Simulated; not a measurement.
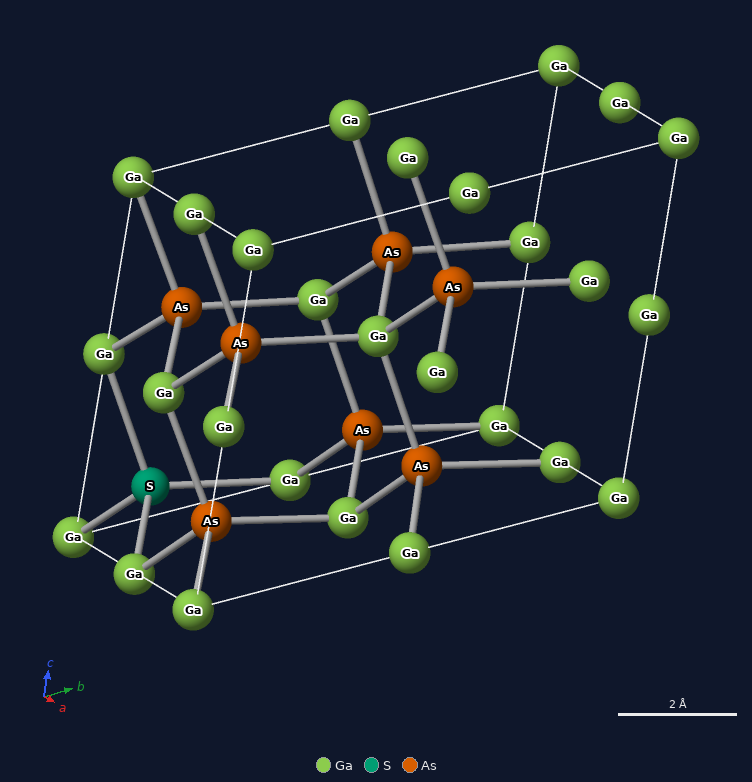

The structure as given in the input (ball-and-stick view of the cell of the calculation, seen slightly off an axis). Near neighbours in the crystal (not all of them lie inside the picture): Ga has 4 As at 2.41 to 2.42 Å; Ga has 3 As at 2.43 Å and 1 S at 2.47 Å; S has 4 Ga at 2.47 Å; As has 4 Ga at 2.41 to 2.43 Å.

## Ga₈As₇S (charge +1): single-point calculation

System: Ga₈As₇S (defect cell, 16 atoms in the cell, total charge +1).
Method: DFT, r2SCAN, dispersion d3bj, plane waves, PAW, no spin polarisation.

The structure derives from a Materials Project entry.

### The input
```yaml
crystal:
  lattice:
    - [0.0, 5.6033815718, -5.6033815718]
    - [5.6033815718, 5.6033815718, 0.0]
    - [5.6033815718, 0.0, -5.6033815718]
  atoms:
    - { symbol: Ga, position: [0.5026716944, -0.0047332949, 0.5011063474] }
    - { symbol: Ga, position: [0.5024747762, 0.4991076762, 0.5012828935] }
    - { symbol: Ga, position: [-0.0006474123, -0.0039281714, 0.5069476062] }
    - { symbol: Ga, position: [-0.0014021101, 0.4992375975, 0.5013307023] }
    - { symbol: Ga, position: [0.5081652679, -0.0041365832, -0.0018995933] }
    - { symbol: Ga, position: [0.5025608548, 0.4990285188, -0.0025497233] }
    - { symbol: Ga, position: [-0.0004656196, -0.0041716841, -0.0020671415] }
    - { symbol: Ga, position: [-0.0005978255, 0.5046902374, -0.0018590954] }
    - { symbol: S, position: [0.1265975117, 0.1230755289, 0.1252898805] }
    - { symbol: As, position: [0.12928656, 0.6203730329, 0.1280238648] }
    - { symbol: As, position: [0.6240734717, 0.1256934878, 0.1277956593] }
    - { symbol: As, position: [0.6239295287, 0.6203980848, 0.1279956266] }
    - { symbol: As, position: [0.1293909959, 0.125951111, 0.6224695812] }
    - { symbol: As, position: [0.129156008, 0.6206193053, 0.6227082694] }
    - { symbol: As, position: [0.623904414, 0.1258162663, 0.6226278533] }
    - { symbol: As, position: [0.6264929897, 0.6231560169, 0.6253353574] }
  host:
    lattice:
      - [0.0, 2.8016907859, 2.8016907859]
      - [2.8016907859, 0.0, 2.8016907859]
      - [2.8016907859, 2.8016907859, 0.0]
    atoms:
      - { symbol: Ga, position: [0.0, 0.0, 0.0] }
      - { symbol: As, position: [0.75, 0.75, 0.75] }
total_charge: 1
basis:
  ecutwfc: "14.7 Ry"
  xc_grid: 2
kpoints:
  mp_grid: { grid: [3, 3, 3], shift: [0.0, 0.0, 0.0] }
hamiltonian:
  xc: r2scan
  dispersion: d3bj
scf:
  occupations: { method: gaussian, width: 0.02 }
output:
  forces: true
  eigenvalues: true
```

Launch command:
```bash
dft run input.yaml --threads 4 --pin off --max-ram 8192MiB --backend cpu --events-out ev --progress --plain --runs-dir out
```

### The program's output
```
Warning: basis.ecutwfc = 200.00368890801178 eV is below the records' recommended 500 eV, and the density's cutoff is lower with it unless basis.ecutrho_ratio is high enough to keep the records' density cutoff: compare with a run at a higher cutoff
Warning: the engine holds no damping parameters fitted to this dispersion correction and functional, so the run takes those fitted to r2scan beside the three-body term, which d3bj leaves out (hamiltonian.dispersion, under Limitations)
Engine: dft, x86_64-unknown-linux-gnu
Pseudopotentials: kind: paw
Pseudopotential: Ga, paw, valence charge 13, recommended cutoff 500 eV (meta_gga), Ga.paw
Pseudopotential: S, paw, valence charge 6, recommended cutoff 500 eV (meta_gga), S.paw
Pseudopotential: As, paw, valence charge 15, recommended cutoff 500 eV (meta_gga), As.paw
Functional definition: r2SCAN
  parameter k0 = 0.174
  parameter k1 = 0.065
  parameter a1 = 4.9479
  exchange = r2scan_x(k0 = k0, k1 = k1, a1 = a1)
  correlation = r2scan_c
Crystal: 16 atoms, lattice volume = 351.869 Å³
Basis set: ecut = 200.00368890801178 eV, 2229 PW (Γ), exchange–correlation on 80×80×80 points (8 copies of the dense FFT grid, shifted against one another)
Bands: 129, of which v1, the nominal top of the filled ones, is band 107 counted from 1 (106 counted from 0)
Symmetry: 1 space group operations
Space group: P1 (ITA 1), of the structure as read, at distance tolerance 7.1e-5 Å
k-points: 14 of 27 (time reversal used)
Non-local potential: Ga, projectors of the file, l = 0: 2, l = 1: 2, l = 2: 3, l = 3: 1
Non-local potential: S, projectors of the file, l = 0: 2, l = 1: 2, l = 2: 2
Non-local potential: As, projectors of the file, l = 0: 2, l = 1: 2, l = 2: 3, l = 3: 1
PAW form: soft (Blöchl's): semilocal exchange-correlation on the pseudo side does not see the compensation charge
PAW frozen core: Ga, regenerated for the run's functional (the file was generated under x = pbe(κ = 0.804, μ = 0.2195149727645171), c = pbe(β = 0.06672455060314922))
PAW frozen core: S, regenerated for the run's functional (the file was generated under x = pbe(κ = 0.804, μ = 0.2195149727645171), c = pbe(β = 0.06672455060314922))
PAW frozen core: As, regenerated for the run's functional (the file was generated under x = pbe(κ = 0.804, μ = 0.2195149727645171), c = pbe(β = 0.06672455060314922))
PAW one-centre angular grid: Ga, 590 points (default); XC on 160 Gauss nodes
PAW one-centre angular grid: S, 302 points (default); XC on 160 Gauss nodes
PAW one-centre angular grid: As, 590 points (default); XC on 160 Gauss nodes
Initial density: superposition of atomic densities (neutral atoms scaled as one to the charged cell's electrons: chi_scale 0, normalization atom), corrected by the library's trained network
Initial wavefunctions: pseudopotential atomic-orbital guess
Functional: x = r2scan, c = r2scan; τ floored in thin density (d = 2e-4 eV/Å³)
SCF iter   1: F=—  HF=-65216.324311 eV  |F-HF|=—  |Δ(HF+E_count)|=         —  Δρ=2.70e-2  dr2=1.22e0  dr2_τ=2.95e-1  ethr=1.77e-3  ⟨swp⟩=4.9  Hψ=5511  notcnv=0  defer=46
preconditioner: auto → Resta (q_TF=auto, 2.511 Å⁻¹)  ε∞=3.3  [insulator: Δε(μ)=0.618 eV  Ē_g=15.565 eV  σ=0.020 eV  W_gap=1.00  n_scr=112 (ndim 8)  ℏωp=23.8 eV  f_vac=0.095  D(μ)=0.00/eV (n_scr^D=0)  ε∞_Penn≈3.3  vacuum switching on, ρ_ref=1.8e-2 e/Å³]
SCF iter   2: F=—  HF=-65197.139175 eV  |F-HF|=—  |Δ(HF+E_count)|=    1.92e1  Δρ=1.98e-2  dr2=1.07e0  dr2_τ=9.38e-3  ethr=5.68e-4  ⟨swp⟩=3.0  Hψ=4226  notcnv=0  defer=226
SCF iter   3: F=—  HF=-65195.526623 eV  |F-HF|=—  |Δ(HF+E_count)|=    1.61e0  Δρ=1.14e-2  dr2=3.61e-1  dr2_τ=3.21e-3  ethr=4.99e-4  ⟨swp⟩=2.0  Hψ=3160  notcnv=0  defer=156
automatic band count: iteration 3 solves 124 bands in place of 129: the levels show a gap, and the empty bands left out lie too high to hold charge; the band table lists the bands solved (type scf.n_extra_bands for more)
SCF iter   4: F=—  HF=-65195.337453 eV  |F-HF|=—  |Δ(HF+E_count)|=   1.89e-1  Δρ=1.58e-3  dr2=9.38e-3  dr2_τ=1.84e-4  ethr=1.69e-4  ⟨swp⟩=2.0  Hψ=2197  notcnv=0  defer=156
SCF iter   5: F=—  HF=-65195.335650 eV  |F-HF|=—  |Δ(HF+E_count)|=   1.80e-3  Δρ=4.88e-4  dr2=5.18e-4  dr2_τ=1.55e-5  ethr=4.38e-6  ⟨swp⟩=2.0  Hψ=2670  notcnv=0  defer=156
SCF iter   6: F=—  HF=-65195.335755 eV  |F-HF|=—  |Δ(HF+E_count)|=   1.05e-4  Δρ=1.38e-4  dr2=3.97e-5  dr2_τ=7.72e-7  ethr=2.42e-7  ⟨swp⟩=2.0  Hψ=2977  notcnv=0  defer=156
SCF iter   7: F=—  HF=-65195.335759 eV  |F-HF|=—  |Δ(HF+E_count)|=   3.54e-6  Δρ=2.10e-5  dr2=2.04e-6  dr2_τ=7.58e-8  ethr=1.85e-8  ⟨swp⟩=2.0  Hψ=3138  notcnv=0  defer=156
SCF iter   8: F=—  HF=-65195.335758 eV  |F-HF|=—  |Δ(HF+E_count)|=   4.89e-7  Δρ=7.27e-6  dr2=1.37e-7  dr2_τ=4.88e-9  ethr=9.52e-10  ⟨swp⟩=2.0  Hψ=2588  notcnv=0  defer=156
SCF iter   9: F=-65195.335758 eV  HF=-65195.335758 eV  |F-HF|=1.38e-8  |Δ(HF+E_count)|=   1.85e-9  Δρ=1.76e-6  dr2=1.80e-8  dr2_τ=1.17e-9  ethr=4.67e-11  ⟨swp⟩=8.8  Hψ=5673  notcnv=0
SCF 1 converged in 9 iterations: F = -65195.335758 eV  dr2 = 1.80e-8
  greatest PAW one-centre occupation: 0.999 electrons in one spin orbital (limit 2), on the As atom at site 12 (counted from 0), in its partial waves of l = 2
```

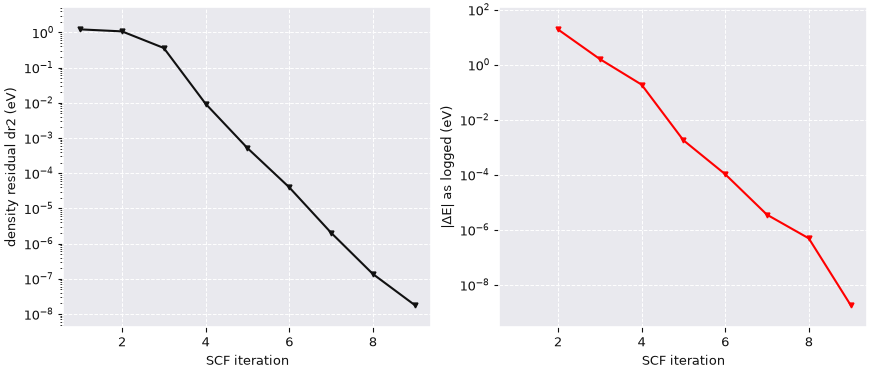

Convergence of the self-consistent field: density residual dr2 and size of the energy change against the SCF iteration. The residual falls at every step.

```
SCF converged after 9 iterations
Free energy (F): -65195.335758 eV
Harris-Foulkes:  -65195.335758 eV  (|F-HF|=1.38e-8)
Internal energy: -65195.335758 eV  (E = F + TS)
E sigma→0 (E₀):  -65195.335758 eV
Fermi energy:    7.949723 eV
--- Per-component energies (eV) ---
  E_band       = -3007.751033
  E_kinetic    = 1849.370660
  E_local      = -30067.571031  (includes V_loc(G=0)·N_el)
  E_nonlocal   = -610.735195
  E_hartree    = 15102.043259
  E_xc         = -1110.888301
  E_vxc        = -1160.194403  (∫ρ·V_xc dr)
  E_paw        = -30190.742591  (= ΣΔE_a)
  E_vpaw       = -3282.278967  (= ΣTr[D̂ρ^β])
  E_aug_tail   = -0.359035  (compensation charges beyond the density's cutoff)
  E_vtau       = 59.936328  (kinetic-family band-sum trace: ∫τ·v_τ [+ j·A + Jᵃ·Aᵃ] dr)
  E_ewald      = -20148.474044
  E_disp       = -2.443301  (pairwise vdW)
  E_core_change = -15.536180  (= ΣΔE_core)
  E_smearing   = -0.000000  (= −TS)
  E_closure    = 0.000000  (closes the sum)
  E_deformation_potential = 14.230358  (in the stress; not in F)
  Σ components = -65195.335758   (vs F -65195.335758, Δ=0.00e0)
--- Forces (eV/Å), atoms counted from 1 ---
  atom   1  Ga    -0.03352167    -0.03029026    -0.03224022
  atom   2  Ga     0.03332087     0.03125008    -0.03177887
  atom   3  Ga     0.11071063    -0.10970595    -0.11006337
  atom   4  Ga     0.03344419    -0.03074575     0.03195450
  atom   5  Ga    -0.11306881     0.11081805    -0.11049104
  atom   6  Ga    -0.03455276     0.03106170     0.03046570
  atom   7  Ga    -0.11124846    -0.10955145     0.11056813
  atom   8  Ga     0.11146192     0.10885439     0.10977770
  atom   9  S     -0.00083050     0.00006281    -0.00149455
  atom  10  As     0.00125261    -0.00019180    -0.01361200
  atom  11  As     0.01774162     0.00102455    -0.00048037
  atom  12  As    -0.00001845    -0.01403446    -0.00012887
  atom  13  As     0.00103246     0.01149566    -0.00038055
  atom  14  As    -0.01783570     0.00000042     0.00052291
  atom  15  As     0.00003907    -0.00051129     0.01464529
  atom  16  As    -0.00033331     0.00049780    -0.00014592
  max |Σ_I F_I| component: 2.88e-3 eV/Å
--- Band table (eV; the first three rows and the last of 14) ---
  k-point 0: bands = ["-31.8215", "-31.8215", "-31.8213", "-31.7755", "-31.7631", "-31.7630", "-31.7282", "-31.7266", "-31.7264", "-31.6821", "-31.6819", "-31.6818", "-31.6609", "-31.6607", "-31.6533", "-31.6533", "-31.6532", "-31.6325", "-31.6324", "-31.6322", "-31.6281", "-31.5735", "-31.5731", "-31.5729", "-31.5563", "-31.5560", "-31.5553", "-31.5149", "-31.5148", "-31.5145", "-31.4803", "-31.4803", "-31.4510", "-31.4510", "-31.4508", "-12.0734", "-12.0505", "-12.0501", "-11.8706", "-11.8703", "-11.8702", "-11.7855", "-11.7855", "-11.7755", "-11.7754", "-11.7753", "-11.7667", "-11.7665", "-11.7664", "-11.7121", "-11.7117", "-11.7116", "-11.6961", "-11.6956", "-11.6955", "-11.4972", "-11.4972", "-11.4667", "-11.3940", "-11.3938", "-11.3937", "-11.3116", "-11.3116", "-11.3115", "-11.2754", "-11.2754", "-11.2754", "-11.1963", "-11.1961", "-11.1868", "-11.1866", "-11.1865", "-11.1706", "-11.1705", "-11.1703", "-6.4063", "-5.0218", "-3.7186", "-3.7185", "-3.7182", "-3.1837", "-2.9558", "-2.9556", "0.6567", "0.6572", "0.6573", "0.9023", "0.9699", "0.9701", "0.9703", "4.4342", "4.4346", "4.4348", "5.1242", "5.1242", "5.1242", "6.0982", "6.0986", "6.0994", "6.7096", "6.7097", "6.7446", "6.7447", "6.7449", "7.7573", "7.7576", "7.7578", "8.1407", "9.0736", "9.2095", "9.2101", "9.2103", "9.6922", "9.8082", "9.8086", "9.8787", "9.8790", "9.8795", "12.1247", "12.1250", "12.1254", "13.0113", "13.0116", "13.0123"]
  k-point 1: bands = ["-31.7660", "-31.7488", "-31.7487", "-31.7349", "-31.7348", "-31.7252", "-31.7182", "-31.7181", "-31.7134", "-31.7133", "-31.7132", "-31.7019", "-31.6971", "-31.6879", "-31.6879", "-31.6768", "-31.6767", "-31.6688", "-31.6688", "-31.6676", "-31.6545", "-31.6543", "-31.6408", "-31.6403", "-31.6197", "-31.6194", "-31.5772", "-31.5670", "-31.5668", "-31.5596", "-31.5083", "-31.5083", "-31.4924", "-31.4671", "-31.4671", "-11.9583", "-11.9377", "-11.9374", "-11.9210", "-11.8853", "-11.8853", "-11.8423", "-11.8379", "-11.8376", "-11.7909", "-11.7908", "-11.7864", "-11.7752", "-11.7750", "-11.7604", "-11.7602", "-11.7508", "-11.6992", "-11.6988", "-11.6459", "-11.5242", "-11.5105", "-11.5105", "-11.4461", "-11.4408", "-11.4408", "-11.4062", "-11.4061", "-11.3782", "-11.3509", "-11.3508", "-11.3250", "-11.3036", "-11.3035", "-11.2738", "-11.2618", "-11.2618", "-11.2241", "-11.2239", "-11.1865", "-6.3333", "-4.8835", "-4.1689", "-3.5783", "-3.5781", "-3.3092", "-3.2116", "-3.2115", "1.0084", "1.0092", "1.0113", "1.2109", "1.2868", "1.2870", "2.1710", "3.8047", "4.2986", "4.2991", "4.7887", "4.8598", "4.8602", "5.1727", "5.2326", "5.2328", "5.4450", "5.9169", "5.9176", "6.2190", "6.7474", "6.7477", "7.3876", "7.3877", "9.0177", "9.6478", "10.0780", "10.1212", "10.1219", "10.3976", "10.5871", "10.5876", "11.4284", "11.6243", "11.6247", "12.4320", "12.6448", "12.6453", "12.9731", "12.9734", "13.1747"]
  k-point 2: bands = ["-31.7660", "-31.7488", "-31.7487", "-31.7349", "-31.7348", "-31.7252", "-31.7182", "-31.7181", "-31.7134", "-31.7133", "-31.7132", "-31.7019", "-31.6971", "-31.6879", "-31.6878", "-31.6768", "-31.6767", "-31.6688", "-31.6688", "-31.6676", "-31.6546", "-31.6543", "-31.6408", "-31.6403", "-31.6196", "-31.6194", "-31.5772", "-31.5670", "-31.5668", "-31.5595", "-31.5083", "-31.5082", "-31.4924", "-31.4671", "-31.4671", "-11.9581", "-11.9376", "-11.9372", "-11.9212", "-11.8852", "-11.8851", "-11.8422", "-11.8380", "-11.8376", "-11.7911", "-11.7909", "-11.7864", "-11.7753", "-11.7751", "-11.7604", "-11.7603", "-11.7507", "-11.6993", "-11.6989", "-11.6460", "-11.5243", "-11.5105", "-11.5105", "-11.4461", "-11.4408", "-11.4408", "-11.4062", "-11.4061", "-11.3782", "-11.3509", "-11.3508", "-11.3250", "-11.3036", "-11.3034", "-11.2737", "-11.2618", "-11.2618", "-11.2241", "-11.2240", "-11.1864", "-6.3333", "-4.8835", "-4.1689", "-3.5783", "-3.5781", "-3.3092", "-3.2116", "-3.2115", "1.0088", "1.0093", "1.0110", "1.2108", "1.2868", "1.2870", "2.1709", "3.8045", "4.2988", "4.2990", "4.7886", "4.8599", "4.8603", "5.1727", "5.2325", "5.2327", "5.4450", "5.9171", "5.9176", "6.2190", "6.7474", "6.7477", "7.3876", "7.3877", "9.0175", "9.6479", "10.0784", "10.1209", "10.1222", "10.3977", "10.5868", "10.5876", "11.4283", "11.6244", "11.6247", "12.4317", "12.6446", "12.6454", "12.9733", "12.9736", "13.1747"]
  k-point 13: bands = ["-31.8051", "-31.7959", "-31.7944", "-31.7831", "-31.7818", "-31.7728", "-31.7546", "-31.7479", "-31.7410", "-31.7345", "-31.7316", "-31.7286", "-31.7234", "-31.7172", "-31.7171", "-31.7052", "-31.7021", "-31.6863", "-31.6852", "-31.6844", "-31.6821", "-31.6711", "-31.6672", "-31.6644", "-31.6560", "-31.6522", "-31.6490", "-31.6331", "-31.6324", "-31.6154", "-31.5445", "-31.5419", "-31.5370", "-31.5226", "-31.5123", "-12.0343", "-12.0062", "-11.9853", "-11.9586", "-11.9444", "-11.9320", "-11.9067", "-11.9002", "-11.8793", "-11.8762", "-11.8597", "-11.8575", "-11.8394", "-11.8352", "-11.8182", "-11.8019", "-11.7791", "-11.7656", "-11.7429", "-11.7423", "-11.5768", "-11.5713", "-11.5290", "-11.4929", "-11.4756", "-11.4644", "-11.4566", "-11.4458", "-11.4453", "-11.4251", "-11.4153", "-11.4035", "-11.4009", "-11.3865", "-11.3721", "-11.3668", "-11.3327", "-11.3212", "-11.3126", "-11.3016", "-6.2919", "-4.5750", "-4.3958", "-4.0194", "-3.6624", "-3.3938", "-3.1472", "-3.1128", "0.9867", "1.0242", "1.1323", "1.6706", "1.7723", "2.7082", "2.7984", "3.3048", "3.6549", "3.9861", "3.9948", "4.2044", "4.4224", "4.8615", "5.0713", "5.4286", "5.5523", "5.7062", "5.7999", "5.9446", "5.9632", "6.0757", "6.2671", "7.2082", "9.8590", "10.5683", "10.7151", "10.8917", "11.2200", "11.5324", "11.7027", "11.9019", "11.9889", "12.1647", "12.2775", "12.2999", "12.5763", "12.8604", "12.9947", "13.0099", "13.3980"]
```

### Summary

```json
{"quantity": "outcome", "value": "converged"}
{"quantity": "electrons treated", "value": "214"}
{"quantity": "free energy", "value": "−65195.3358 eV"}
{"quantity": "Fermi energy", "value": "7.950 eV"}
{"quantity": "gap on the k-point mesh", "value": "0.38 eV"}
{"quantity": "largest force (length of the vector)", "value": "0.193 eV/Å"}
{"quantity": "hardware", "value": "4 threads of Intel Xeon @ 2.10GHz (Emerald Rapids), 189 GiB of memory available, shared host"}
{"quantity": "wall time", "value": "15 s (CPU time 49 s)"}
{"quantity": "peak memory", "value": "0.75 GiB"}
```

### Notes

Settings chosen away from the usual ones: hamiltonian.dispersion set to d3bj; hamiltonian.xc set to r2scan (from lda); basis.ecutwfc set to 14.7 Ry (from 420). These settings are looser than, or depart from, a standard set-up, so the numbers are not reference values for this system. Notes on the run: the cutoff is below the recommended one; the dispersion correction has no parameters fitted for this combination and takes those fitted for r2SCAN with other terms.
